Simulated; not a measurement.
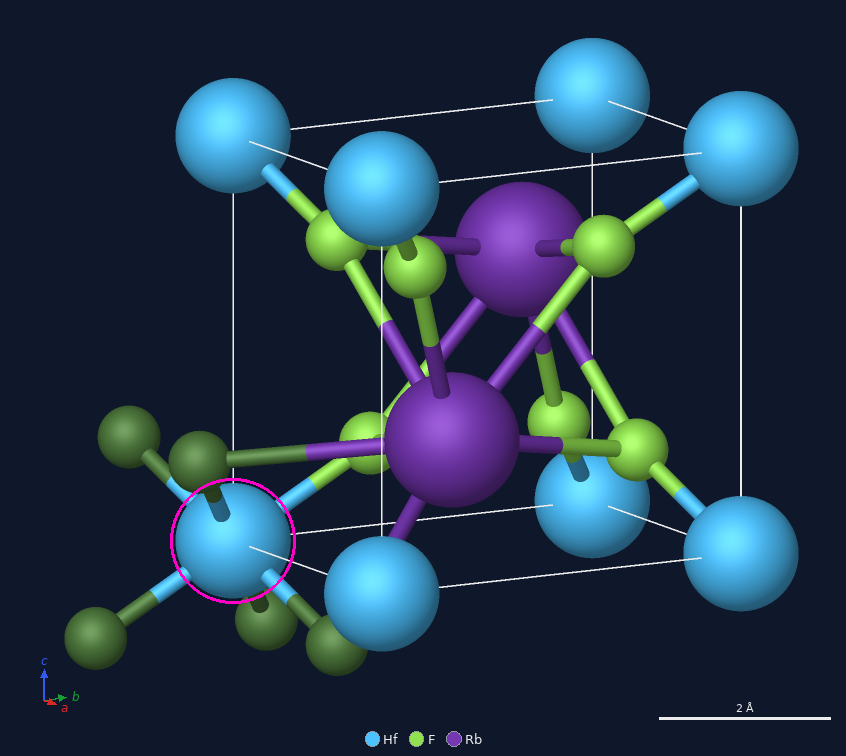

The figure gives a ball-and-stick picture of the atoms, viewed slightly off an axis. The edges of the conventional unit cell are marked. The neighbours of the ringed atom that lie outside the box are added in fainter colours.

Unit-cell dimensions: a = 6.11 Å, b = 6.11 Å, c = 4.77 Å, α = 90.00°, β = 90.00°, γ = 120.00°.

Contacts drawn as bonds: F–Hf up to 2.52 Å, F–Rb up to 3.60 Å (cut-off distances).

Q: Read off the composition.

A: Rb2HfF6. The cell holds 2 Rb, 1 Hf, 6 F, counting shared atoms by their share.

Q: One atom is circled. What is it, and what surrounds it?

A: It is the only hafnium atom in the cell, bonded to six F in an octahedral arrangement at about 2.0 Å.

Q: What is the Hermann-Mauguin symbol of the space group?

A: P-3m1 (No. 164), with Hf on 1a, F on 6i and Rb on 2d.

Q: Describe the bonded network.

A: With all bonds counted the structure is a three-dimensional framework. Leaving out the bonds to Rb, what remains is separate HfF6 groups.

The cell started as a structure as deposited in the Crystallography Open Database, scaled to 98.4 % of the listed volume. This is the structure after a relaxation with the program, DFT, PAW plane waves, r2SCAN.

The run behind this (9 atoms in its input) needed 2.9 min of wall time on 2 threads of Arm Neoverse N1, with a peak memory of 0.86 GiB. Launch command: `dft run input.yaml --threads 2 --pin off --max-ram 2560MiB --backend cpu --events-out ev --progress --plain --runs-dir out`. The host was shared, so the time is rough. The program was a development build.
